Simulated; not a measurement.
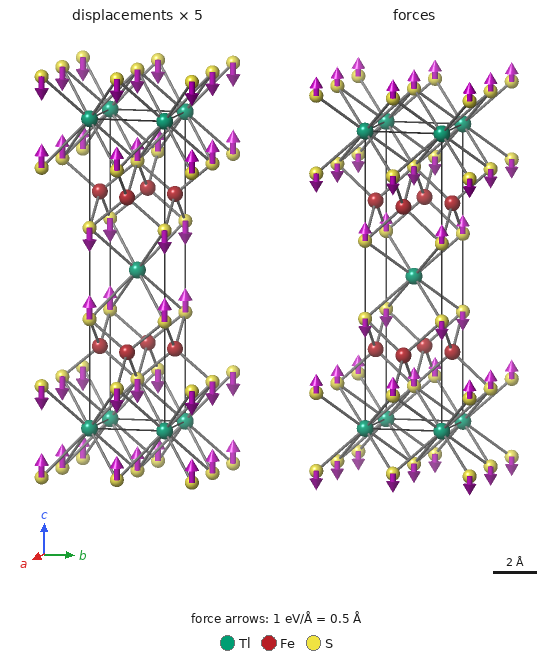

Left: a crystal of TlFe2S2 (set up in I4/mmm) in its unrelaxed database cell, with purple arrows for the displacements applied to it (without the part that the change of the cell carries along). Right: the displaced structure with the computed forces. Besides, the cell is strained by −3.9 % along c and +2.1 % across it (volume +0.1 %). A ball-and-stick model of the conventional cell (2 times the calculation's cell), seen slightly off an axis. Lengths and directions refer to the drawn axes.

The calculation used an electronic-structure code, DFT PBEsol, scalar-relativistic, plane waves, PAW. Set-up: plane-wave cutoff 420 eV; k-point mesh 14 × 14 × 14; occupations gaussian; smearing width 0.1 eV; collinear spin.

Describe the distortion and the response.

Answer. The S atoms are displaced by 0.23 Å relative to the cell. No relaxation follows. Among the bonded contacts that change: S–Tl 3.340 → 3.192 Å, Fe–S 2.348 → 2.487 Å. The space group stays I4/mmm (No. 139). Energy change: +105 meV per atom. The pressure goes from −4.7 to −8.4 GPa. The principal stresses (compression positive) are −8.9 GPa along c and −8.1 GPa across it. The largest forces, 1.8 eV/Å, act on 2 S atoms of the calculation's cell. The forces point straight back along the displacements (cosine −1.00). The absolute magnetisation per cell goes from 5.81 to 6.42 μB (net moment 5.69 and 6.25 μB). Both are metals.

Of two timed runs behind this (PBEsol single point; inputs of 5 atoms), the shorter needed 1.9 min of wall time and the longer 2.1 min, on one thread (processor not recorded). Launch command: `dft run input.yaml --threads 1 --pin off --max-ram 2560MiB --backend cpu --events-out ev --progress --plain --runs-dir out`. The program was a development build.
